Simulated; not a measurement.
System: Se, space group P3_221 (No. 154).

Structure:
```yaml
crystal:
  lattice:
    - [4.35520, 0.00000, 0.00000]
    - [-2.17760, 3.77170, 0.00000]
    - [0.00000, 0.00000, 4.94940]
  atoms:
    - { symbol: Se, position: [0.21700, 0.00000, 0.16667] }
    - { symbol: Se, position: [0.00000, 0.21700, 0.83333] }
    - { symbol: Se, position: [0.78300, 0.78300, 0.50000] }
```

Computed with an electronic-structure code: periodic Kohn-Sham DFT of a crystal at fixed atoms, scaled to the stated factor times the given cell; pressure positive in compression, energy less spherical unpolarised free atoms. Level: LDA.

method all-electron LAPW; relativity scalar; k mesh 8×8×6; occupations Fermi–Dirac; smearing width 0.03 eV; basis error target 0.5 (meV/atom); nucleus Gaussian.

V(given) is 27.10 Å³/atom.

Describe the result: the energy less free atoms and pressure against V/V(given). The V/V(given) takes the values 0.94, 0.98, 0.99, 1.02.

The energy less free atoms falls from −4.0590 eV/atom at V/V(given) 0.94 to −4.0968 eV/atom at 1.02. The pressure falls from 5.803 GPa at V/V(given) 0.94 to 0.187 GPa at 1.02.

| V/V(given) | energy less free atoms (eV/atom) | pressure (GPa) |
| --- | --- | --- |
| 0.94 | −4.0590 | 5.803 |
| 0.98 | −4.0874 | 2.700 |
| 0.99 | −4.0914 | 2.021 |
| 1.02 | −4.0968 | 0.187 |

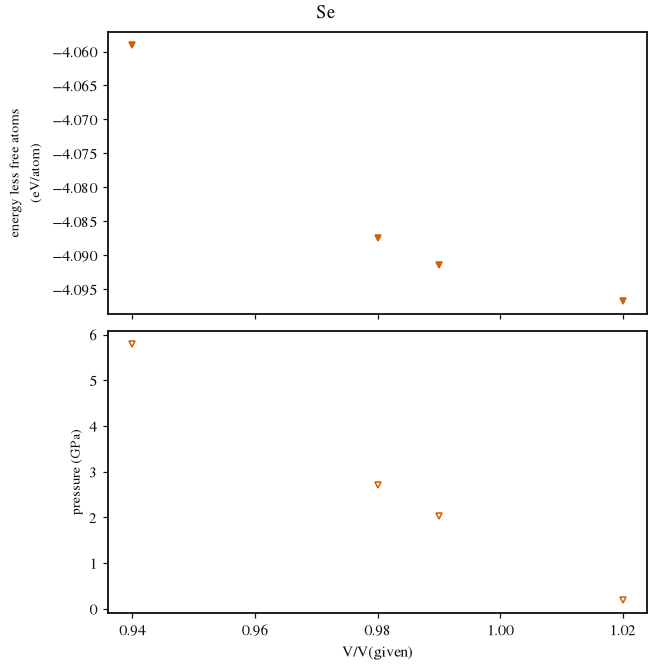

Caveats: the volumes run don't bracket the minimum of the energy, so any equilibrium value is extrapolated; the atomic fractions, and in a volume scan the shape, are frozen while scaling, which makes layered, chain and framework solids too stiff.

Cost: 4 timed runs behind this (inputs of 3 atoms) took 2 to 2.1 min of wall time each, on one thread of Arm Neoverse V2. Launch command: `dft run input.yaml --threads 1 --pin off --max-ram 6144MiB --backend cpu --events-out ev --progress --plain --runs-dir out`. The hosts were shared, so the times are rough. The program was a development build.
